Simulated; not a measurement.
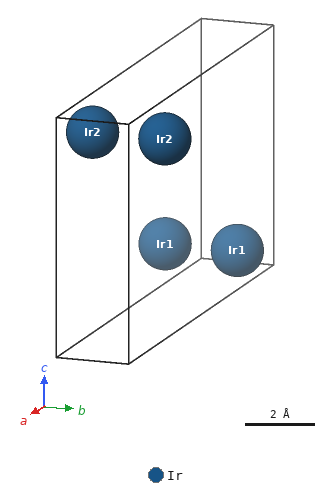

*The starting structure (spheres-only view of the cell of the calculation, seen slightly off an axis; atoms are numbered from 1 in the order of the input).*

Geometry relaxation of Ir (part 1 of 2)

System: Ir (2 atoms in the cell).
Method: DFT PBE+D3(BJ), scalar-relativistic, plane waves, PAW.

The structure derives from a Materials Project entry. The run did not end well. Figures and captions count atoms from 1; the log counts them from 0 in places.

Input
```yaml
crystal:
  lattice:
    - [12.23845525, 0.0, 0.0]
    - [0.0, 2.23343126, 0.0]
    - [0.0, 0.0, 7.1930008]
  atoms:
    - { symbol: Ir, position: [0.25, 0.0, 0.1639884], spin: 1.06 }
    - { symbol: Ir, position: [0.75, 0.0, 0.8360116], spin: 1.06 }
basis:
  ecutwfc: 420
kpoints:
  mp_grid: { grid: [4, 18, 6] }
hamiltonian:
  xc: pbe
  dispersion: d3bj
scf:
  occupations: { method: gaussian, width: 0.1 }
output:
  forces: true
  stress: true
  eigenvalues: true
  populations: true
magnetization:
  spin_polarized: true
relax:
  adjacent_minimum: "off"
  f_tol: 0.005
  max_steps: 80
  cell: { stress_tol: 0.05 }
```

Run on 1 thread of Intel Xeon @ 2.50GHz (Skylake/Cascade Lake), 12 GiB of memory available, shared host.

Command:
```bash
dft run input.yaml --threads 1 --pin off --max-ram 2560MiB --backend cpu --events-out ev --progress --plain --runs-dir out
```

Output
```
Engine: dft, x86_64-unknown-linux-gnu
Pseudopotentials: kind: paw
Pseudopotential: Ir, paw, valence charge 17, recommended cutoff 420 eV (normal), Ir.paw
Functional definition: PBE
  parameter kappa = 0.804
  parameter beta = 0.06672455060314922
  exchange = pbe_x(kappa = kappa, mu = beta*pi^2/3)
  correlation = pbe_c(beta = beta)
Crystal: 2 atoms, lattice volume = 196.612 Å³
Basis set: ecut = 420 eV, 3859 PW (Γ), exchange–correlation on 180×30×100 points (8 copies of the dense FFT grid, shifted against one another)
Bands: 23, of which v1, the nominal top of the filled ones, is band 17 counted from 1 (16 counted from 0)
Symmetry: 8 space group operations
Space group: Pmma (ITA 51), of the structure as read, at distance tolerance 5.8e-5 Å
Magnetic group: BNS 51.289 (UNI 387), of the structure as read, at distance tolerance 5.8e-5 Å
k-points: 120 of 432
Non-local potential: Ir, projectors of the file, l = 0: 3, l = 1: 2, l = 2: 2, l = 3: 1
PAW form: soft (Blöchl's): semilocal exchange-correlation on the pseudo side does not see the compensation charge
PAW one-centre angular grid: Ir, 590 points (default); XC on 64 Gauss nodes
Initial density: superposition of atomic densities (neutral atoms: chi_scale 0, normalization atom)
Starting moments: Σ|m| = 2.12 μB on 2 of 2 sites
Initial wavefunctions: pseudopotential atomic-orbital guess
Functional: x = pbe(κ = 0.804, μ = 0.2195149727645171), c = pbe(β = 0.06672455060314922)
iter 1 solved again at ethr=8.94e-4 eV; its pass at ethr=3.10e-3 eV (dr2=3.04e-1 eV) is discarded
SCF iter   1: F=—  HF=-23861.926846 eV  |F-HF|=—  |Δ(HF+E_count)|=         —  Δρ=1.41e-2 (↑1.41e-2 ↓9.34e-3)  dr2=3.04e-1  dr2_m=1.57e-1  M=1.761 μB ∫|m|=1.769 μB  β_m=0.30  ethr=8.94e-4  ⟨swp⟩=1.0  Hψ=32609  notcnv=0
Mixer restart at iter 1: flushing history
preconditioner: auto → Resta (q_TF=auto, 2.036 Å⁻¹)  ε∞=4.4  [insulator: Δε(μ)=0.118 eV  Ē_g=6.060 eV  σ=0.100 eV  W_gap=0.52  n_scr=30 (ndim 8)  ℏωp=11.2 eV  f_vac=0.615  D(μ)=4.60/eV (n_scr^D=32)  ε∞_Penn≈4.4  vacuum switching on, ρ_ref=2.7e-3 e/Å³]
spin=Collinear: Resta preconditioning applied to the charge; magnetization (m = ρ↑ − ρ↓) channel mixes plain (no charge-response kernel on spin).
SCF iter   2: F=—  HF=-23862.451934 eV  |F-HF|=—  |Δ(HF+E_count)|=   5.25e-1  Δρ=1.03e-2 (↑1.03e-2 ↓7.25e-3)  dr2=2.07e-1  dr2_m=8.14e-2  M=1.643 μB ∫|m|=1.657 μB  β_m=0.65  ethr=8.94e-4  ⟨swp⟩=1.6  Hψ=5760  notcnv=0
preconditioner: auto → LDOS  [metal: Δε(μ)=0.059 eV  Ē_g=6.111 eV  σ=0.100 eV  W_gap=0.30  n_scr=30 (ndim 8)  ℏωp=11.2 eV  f_vac=0.616  D(μ)=5.24/eV (n_scr^D=32)]
spin=Collinear: LDOS preconditioning applied to the charge; magnetization (m = ρ↑ − ρ↓) channel mixes plain (no charge-response kernel on spin).
SCF iter   3: F=—  HF=-23863.157111 eV  |F-HF|=—  |Δ(HF+E_count)|=         —  Δρ=4.07e-3 (↑3.49e-3 ↓4.07e-3)  dr2=1.61e-2  dr2_m=2.14e-2  M=1.117 μB ∫|m|=1.155 μB  β_m=0.65  ethr=6.09e-4  ⟨swp⟩=2.8  Hψ=9799  notcnv=0
SCF iter   4: F=—  HF=-23863.164752 eV  |F-HF|=—  |Δ(HF+E_count)|=   7.64e-3  Δρ=1.65e-3 (↑1.33e-3 ↓1.65e-3)  dr2=2.67e-3  dr2_m=3.37e-3  M=1.112 μB ∫|m|=1.143 μB  β_m=0.82  ethr=4.75e-5  ⟨swp⟩=1.7  Hψ=7988  notcnv=0  defer=1
SCF iter   5: F=—  HF=-23863.167453 eV  |F-HF|=—  |Δ(HF+E_count)|=   2.70e-3  Δρ=1.62e-4 (↑1.04e-4 ↓1.62e-4)  dr2=2.57e-5  dr2_m=2.56e-5  M=1.111 μB ∫|m|=1.136 μB  β_m=0.91  ethr=7.85e-6  ⟨swp⟩=2.6  Hψ=9238  notcnv=0  defer=56
SCF iter   6: F=—  HF=-23863.167695 eV  |F-HF|=—  |Δ(HF+E_count)|=   2.42e-4  Δρ=5.55e-5 (↑4.78e-5 ↓5.55e-5)  dr2=7.64e-6  dr2_m=2.65e-6  M=1.111 μB ∫|m|=1.135 μB  β_m=0.90  ethr=7.56e-8  ⟨swp⟩=2.0  Hψ=9164  notcnv=0  defer=91
SCF iter   7: F=—  HF=-23863.167697 eV  |F-HF|=—  |Δ(HF+E_count)|=   2.78e-6  Δρ=1.93e-5 (↑1.09e-5 ↓1.93e-5)  dr2=8.74e-7  dr2_m=2.77e-7  M=1.111 μB ∫|m|=1.135 μB  β_m=0.95  ethr=2.25e-8  ⟨swp⟩=2.5  Hψ=9577  notcnv=0  defer=91
SCF iter   8: F=—  HF=-23863.167698 eV  |F-HF|=—  |Δ(HF+E_count)|=   3.43e-7  Δρ=7.88e-6 (↑7.43e-6 ↓7.88e-6)  dr2=1.03e-6  dr2_m=2.21e-8  M=1.111 μB ∫|m|=1.135 μB  β_m=0.75  ethr=2.57e-9  ⟨swp⟩=2.1  Hψ=8783  notcnv=0  defer=92
SCF iter   9: F=—  HF=-23863.167698 eV  |F-HF|=—  |Δ(HF+E_count)|=   2.32e-7  Δρ=2.00e-6 (↑2.00e-6 ↓9.03e-7)  dr2=7.20e-9  dr2_m=3.07e-9  M=1.111 μB ∫|m|=1.135 μB  β_m=0.80  ethr=2.57e-9  ⟨swp⟩=2.0  Hψ=7680  notcnv=0  defer=92
SCF iter  10: F=-23863.167698 eV  HF=-23863.167698 eV  |F-HF|=4.00e-11  |Δ(HF+E_count)|=   3.78e-9  Δρ=6.61e-7 (↑4.07e-7 ↓6.61e-7)  dr2=4.62e-10  dr2_m=3.54e-10  M=1.111 μB ∫|m|=1.135 μB  ethr=2.12e-11  ⟨swp⟩=3.6  Hψ=18500  notcnv=0
SCF 1 converged in 10 iterations: F = -23863.167698 eV  dr2 = 4.62e-10
  greatest PAW one-centre occupation: 1.001 electrons in one spin orbital (limit 2), on the Ir atom at site 1 (counted from 0), in its partial waves of l = 1
relax step   1: F+E_penalty+E_count = -23863.16769761 eV  Δ(F+E_penalty+E_count) = +0.000e0 eV  max|allowed force component| = 4.461e-3 eV/Å  Δτ_max = 0.0000 Å  P = +1.356 GPa  Ω = 196.612 Å³  (10 SCF iters, dr2 threshold 1.00e-7 eV, accepted)
Crystal: 2 atoms, lattice volume = 199.911 Å³
Basis set: ecut = 420 eV, 3905 PW (Γ), exchange–correlation on 180×30×100 points (8 copies of the dense FFT grid, shifted against one another)
Initial density: handed on by an earlier stage of this run
Starting moments: Σ|m| = 2.12 μB on 2 of 2 sites; this step starts from the density that it was given
Initial wavefunctions: those handed on with the density
iter 1 solved again at ethr=1.87e-5 eV; its pass at ethr=3.10e-3 eV (dr2=6.35e-3 eV) is discarded
SCF iter   1: F=—  HF=-23863.205319 eV  |F-HF|=—  |Δ(HF+E_count)|=         —  Δρ=2.57e-3 (↑2.57e-3 ↓1.51e-3)  dr2=6.85e-3  dr2_m=5.18e-3  M=1.112 μB ∫|m|=1.138 μB  β_m=0.30  ethr=1.87e-5  ⟨swp⟩=2.3  Hψ=31607  notcnv=0
preconditioner: auto → LDOS  [metal: Δε(μ)=0.067 eV  Ē_g=5.864 eV  σ=0.100 eV  W_gap=0.35  n_scr=26 (ndim 8)  ℏωp=11.1 eV  f_vac=0.635  D(μ)=3.40/eV (n_scr^D=16)]
spin=Collinear: LDOS preconditioning applied to the charge; magnetization (m = ρ↑ − ρ↓) channel mixes plain (no charge-response kernel on spin).
SCF iter   2: F=—  HF=-23863.209131 eV  |F-HF|=—  |Δ(HF+E_count)|=   3.81e-3  Δρ=1.77e-3 (↑1.77e-3 ↓1.06e-3)  dr2=2.05e-3  dr2_m=2.69e-3  M=1.112 μB ∫|m|=1.138 μB  β_m=0.55  ethr=1.87e-5  ⟨swp⟩=1.9  Hψ=6739  notcnv=0
SCF iter   3: F=—  HF=-23863.212919 eV  |F-HF|=—  |Δ(HF+E_count)|=   3.79e-3  Δρ=2.95e-4 (↑2.95e-4 ↓2.95e-4)  dr2=1.33e-4  dr2_m=1.24e-4  M=1.112 μB ∫|m|=1.139 μB  β_m=0.62  ethr=6.02e-6  ⟨swp⟩=2.1  Hψ=8452  notcnv=0
SCF iter   4: F=—  HF=-23863.212992 eV  |F-HF|=—  |Δ(HF+E_count)|=   7.30e-5  Δρ=7.23e-5 (↑7.23e-5 ↓5.98e-5)  dr2=2.69e-5  dr2_m=3.86e-6  M=1.112 μB ∫|m|=1.139 μB  β_m=0.64  ethr=3.92e-7  ⟨swp⟩=2.1  Hψ=7872  notcnv=0
SCF iter   5: F=—  HF=-23863.213006 eV  |F-HF|=—  |Δ(HF+E_count)|=   1.39e-5  Δρ=1.77e-5 (↑1.46e-5 ↓1.77e-5)  dr2=1.25e-6  dr2_m=1.35e-7  M=1.112 μB ∫|m|=1.139 μB  β_m=0.75  ethr=7.90e-8  ⟨swp⟩=2.0  Hψ=7339  notcnv=0
SCF iter   6: F=—  HF=-23863.213008 eV  |F-HF|=—  |Δ(HF+E_count)|=   1.79e-6  Δρ=3.69e-6 (↑3.15e-6 ↓3.69e-6)  dr2=1.80e-8  dr2_m=1.41e-8  M=1.112 μB ∫|m|=1.139 μB  β_m=0.85  ethr=3.68e-9  ⟨swp⟩=2.0  Hψ=7591  notcnv=0
iter 7 did not close the SCF: its close was put off for a magnetic moment that had not settled (scf_convergence_deferred on its scf_iter line)
SCF iter   7: F=-23863.213008 eV  HF=-23863.213008 eV  |F-HF|=8.37e-10  |Δ(HF+E_count)|=   7.90e-8  Δρ=1.61e-6 (↑7.25e-7 ↓1.61e-6)  dr2=1.72e-9  dr2_m=2.06e-9  M=1.112 μB ∫|m|=1.139 μB  β_m=0.93  ethr=5.30e-11  ⟨swp⟩=2.0  Hψ=17716  notcnv=0
SCF iter   8: F=-23863.213008 eV  HF=-23863.213008 eV  |F-HF|=2.18e-11  |Δ(HF+E_count)|=   2.38e-9  Δρ=3.55e-7 (↑3.55e-7 ↓3.37e-7)  dr2=2.23e-10  dr2_m=1.40e-10  M=1.112 μB ∫|m|=1.139 μB  ethr=5.06e-12  ⟨swp⟩=1.0  Hψ=15720  notcnv=0
SCF 2 converged in 8 iterations: F = -23863.213008 eV  dr2 = 2.23e-10
  greatest PAW one-centre occupation: 1.000 electrons in one spin orbital (limit 2), on the Ir atom at site 1 (counted from 0), in its partial waves of l = 1
relax step   2: F+E_penalty+E_count = -23863.21300775 eV  Δ(F+E_penalty+E_count) = -4.531e-2 eV  max|allowed force component| = 4.757e-3 eV/Å  Δτ_max = 0.0446 Å  P = -0.581 GPa  Ω = 199.911 Å³  energy of the carried Pulay correction = -4.735e-4 eV  (8 SCF iters, dr2 threshold 2.00e-7 eV, accepted)
Crystal: 2 atoms, lattice volume = 197.093 Å³
Basis set: ecut = 420 eV, 3853 PW (Γ), exchange–correlation on 180×30×100 points (8 copies of the dense FFT grid, shifted against one another)
iter 1 solved again at ethr=7.31e-6 eV; its pass at ethr=3.10e-3 eV (dr2=2.48e-3 eV) is discarded
SCF iter   1: F=—  HF=-23863.220135 eV  |F-HF|=—  |Δ(HF+E_count)|=         —  Δρ=1.99e-3 (↑1.99e-3 ↓1.05e-3)  dr2=2.80e-3  dr2_m=3.11e-3  M=1.112 μB ∫|m|=1.139 μB  β_m=0.65  ethr=7.31e-6  ⟨swp⟩=1.7  Hψ=28581  notcnv=0
preconditioner: auto → LDOS  [metal: Δε(μ)=0.065 eV  Ē_g=5.910 eV  σ=0.100 eV  W_gap=0.33  n_scr=14 (ndim 8)  ℏωp=11.2 eV  f_vac=0.630  D(μ)=3.15/eV (n_scr^D=16)]
spin=Collinear: LDOS preconditioning applied to the charge; magnetization (m = ρ↑ − ρ↓) channel mixes plain (no charge-response kernel on spin).
SCF iter   2: F=—  HF=-23863.221564 eV  |F-HF|=—  |Δ(HF+E_count)|=   1.43e-3  Δρ=6.75e-4 (↑6.75e-4 ↓4.32e-4)  dr2=3.00e-4  dr2_m=4.79e-4  M=1.112 μB ∫|m|=1.138 μB  β_m=0.57  ethr=7.31e-6  ⟨swp⟩=2.3  Hψ=8430  notcnv=0
SCF iter   3: F=—  HF=-23863.221757 eV  |F-HF|=—  |Δ(HF+E_count)|=   1.93e-4  Δρ=2.21e-4 (↑1.96e-4 ↓2.21e-4)  dr2=5.57e-5  dr2_m=6.63e-5  M=1.112 μB ∫|m|=1.138 μB  β_m=0.61  ethr=8.82e-7  ⟨swp⟩=2.0  Hψ=8365  notcnv=0
SCF iter   4: F=—  HF=-23863.221778 eV  |F-HF|=—  |Δ(HF+E_count)|=   2.11e-5  Δρ=4.31e-5 (↑3.56e-5 ↓4.31e-5)  dr2=6.18e-6  dr2_m=1.69e-6  M=1.112 μB ∫|m|=1.138 μB  β_m=0.66  ethr=1.64e-7  ⟨swp⟩=1.9  Hψ=7641  notcnv=0
SCF iter   5: F=—  HF=-23863.221781 eV  |F-HF|=—  |Δ(HF+E_count)|=   2.46e-6  Δρ=7.40e-6 (↑5.37e-6 ↓7.40e-6)  dr2=6.70e-8  dr2_m=4.79e-8  M=1.112 μB ∫|m|=1.138 μB  β_m=0.73  ethr=1.82e-8  ⟨swp⟩=2.0  Hψ=7324  notcnv=0
iter 6 did not close the SCF: its close was put off for a magnetic moment that had not settled (scf_convergence_deferred on its scf_iter line)
SCF iter   6: F=-23863.221781 eV  HF=-23863.221781 eV  |F-HF|=1.31e-8  |Δ(HF+E_count)|=   2.44e-7  Δρ=2.14e-6 (↑1.92e-6 ↓2.14e-6)  dr2=4.99e-9  dr2_m=5.86e-9  M=1.112 μB ∫|m|=1.138 μB  β_m=0.87  ethr=1.97e-10  ⟨swp⟩=2.2  Hψ=19727  notcnv=0
SCF iter   7: F=-23863.221781 eV  HF=-23863.221781 eV  |F-HF|=1.60e-10  |Δ(HF+E_count)|=   1.83e-8  Δρ=7.24e-7 (↑4.77e-7 ↓7.24e-7)  dr2=8.78e-10  dr2_m=4.15e-10  M=1.112 μB ∫|m|=1.138 μB  ethr=1.47e-11  ⟨swp⟩=1.0  Hψ=16077  notcnv=0
SCF 3 converged in 7 iterations: F = -23863.221781 eV  dr2 = 8.78e-10
relax step   3: F+E_penalty+E_count = -23863.22178101 eV  Δ(F+E_penalty+E_count) = -8.773e-3 eV  max|allowed force component| = 5.021e-3 eV/Å  Δτ_max = 0.0354 Å  P = -0.179 GPa  Ω = 197.093 Å³  energy of the carried Pulay correction = -2.430e-4 eV  (7 SCF iters, dr2 threshold 2.00e-7 eV, accepted)
Crystal: 2 atoms, lattice volume = 179.623 Å³
Basis set: ecut = 420 eV, 3503 PW (Γ), exchange–correlation on 180×30×100 points (8 copies of the dense FFT grid, shifted against one another)
iter 1 solved again at ethr=2.74e-5 eV; its pass at ethr=3.10e-3 eV (dr2=9.30e-3 eV) is discarded
```

The PBE+D3(BJ) cell relaxation behind this (2 atoms in its input) was stopped at its time limit after 7.6 min of wall time on one thread of Intel Xeon Platinum 8259CL (Skylake/Cascade Lake). The machine was shared, and the program was a development build.
